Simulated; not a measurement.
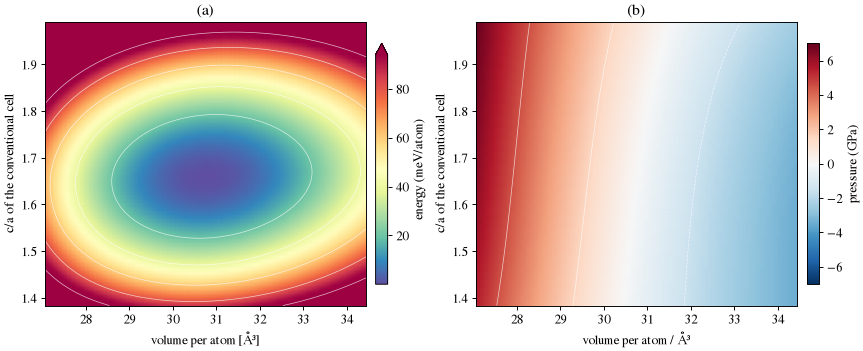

SrMg2Sb2 (P-3m1, No. 164; 5 atoms in the cell). The energy is mapped over volume and the cell's shape. First axis: volume per atom. Second axis: c/a of the conventional cell. Relaxed at each point: the atoms inside the fixed cell. Grid: 5 × 5 points. Points are written as (first, second). All energies are given in meV/atom relative to the lowest grid point. The band gap closes in part of the range. All numbers below come from DFT PBE, scalar-relativistic, plane waves, PAW. Settings: cutoff 520 eV, k-mesh 9×9×4 in the order of the run's cell vectors, gaussian smearing 0.05 eV, no spin polarisation.

Panel (a) is the energy and panel (b) the computed pressure on the same grid.

In the figure: a smooth colour map with a few white contour lines, one colour for all values above the top of the scale. Between grid points the surface is interpolated.

**How does the pressure vary over the map, and what is it at the lowest grid point?**

It runs from −3.5 GPa at (34.44 Å³, 1.515) to 7.0 GPa at (27.06 Å³, 1.991). At the lowest grid point, (30.75 Å³, 1.660), it is 0.0 GPa. The pressure is minus the slope of the energy with volume, so it vanishes at the true minimum, which need not be a grid point.

```tsv
c/a of the conventional cell ↓, volume per atom →	27.06	28.90	30.75	32.59	34.44
1.991	7.0	3.5	0.9	−1.0	−2.4
1.818	6.7	3.0	0.3	−1.6	−3.1
1.660	6.3	2.7	0.0	−1.9	−3.4
1.515	6.0	2.4	−0.2	−2.1	−3.5
1.384	5.5	2.1	−0.4	−2.1	−3.4
```

The run behind this (5 atoms in its input) took 11 min on one thread of Intel Xeon 6975P-C (Granite Rapids). The command was `dft run input.yaml --threads 1 --pin off --max-ram 2048MiB --backend cpu --events-out ev --progress --plain --runs-dir out`. The host was shared, so the time is rough. The program was a development build.
